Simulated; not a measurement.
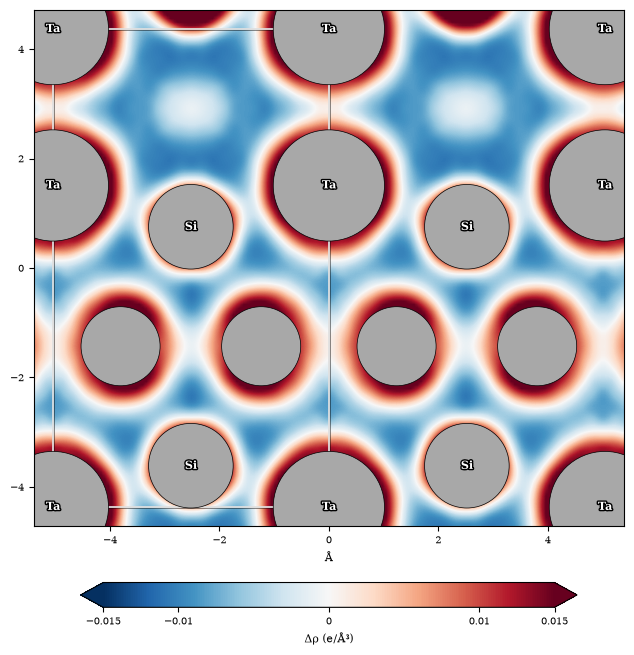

Ta2Si. Difference of the valence pseudo-densities of two functionals at the same geometry, on the (110) plane of the calculation cell: one of LDA and r2SCAN less the other.

Space group I4/mcm; a cell that goes back to a database of computed crystals (as listed there, or changed since), not necessarily the ambient phase.

Both computed with an electronic-structure code (plane waves, PAW), on the same k-point mesh. Grey discs cover the atomic cores.

Which was subtracted from which, and what does the map show?

It is LDA less r2SCAN. Against r2SCAN, LDA gives more density around Ta (+0.008 e/Å³ on average at 1.2 Å from the nucleus).

Time and hardware: of two timed runs behind this, the shorter needed 51 s of wall time and the longer 96 s, on one thread of Intel Xeon at 2.5 GHz (Skylake/Cascade Lake). Shared hosts; development build.
